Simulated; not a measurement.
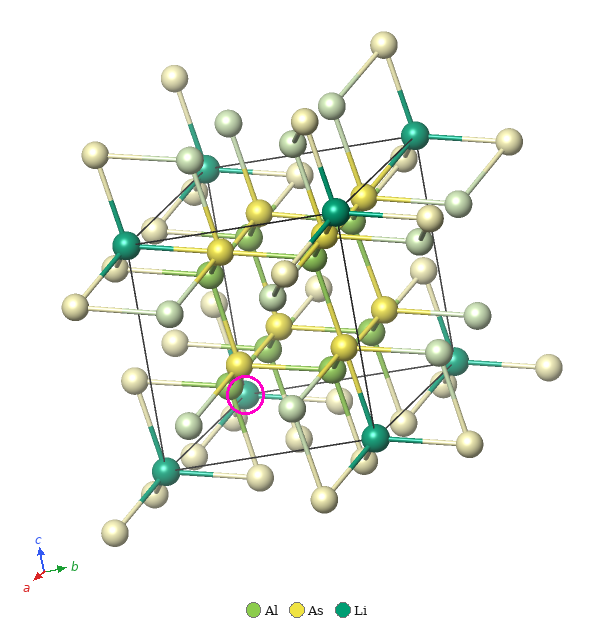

We look at a ball-and-stick model of the crystal slightly off an axis. The simulation cell is outlined; an atom on or near a face, edge or corner is repeated at each equivalent position. Atoms of adjacent cells appear where they bond to atoms in the box, in fainter colours.

Cell: a = 8.027 Å, b = 8.027 Å, c = 8.027 Å, α = 60.00°, β = 60.00°, γ = 60.00°.

Bonds are drawn for Al–As up to 3.07 Å, As–Li up to 3.12 Å (cut-off distances).

The composition is LiAl8As8.

Question: Describe the environment of the Al atoms.

Answer: Each Al has four As in a tetrahedral arrangement at about 2.4 to 2.5 Å.

Question: Identify the circled atom and its coordination.

Answer: It is the only lithium atom in the cell, bonded to four As in a tetrahedral arrangement at about 2.5 Å.

Question: What is the topology of the bonding, in broad terms?

Answer: The bonds build a three-dimensional framework.

It goes back to a structure listed in the Materials Project, repeated into a supercell with a point defect put in. Later steps of the study changed the cell or its atoms. It went into a calculation with the program.

A run of the PBEsol path search behind this (17 atoms in its input) took 1.7 min (wall time) on 4 threads of AMD EPYC 9R45 (Zen 5), with a peak memory of 2.1 GiB. Launch command: `dft run input.yaml --threads 4 --pin off --max-ram 8192MiB --backend cpu --events-out ev --progress --plain --runs-dir out`. The host was shared with other jobs. The program was a development build.
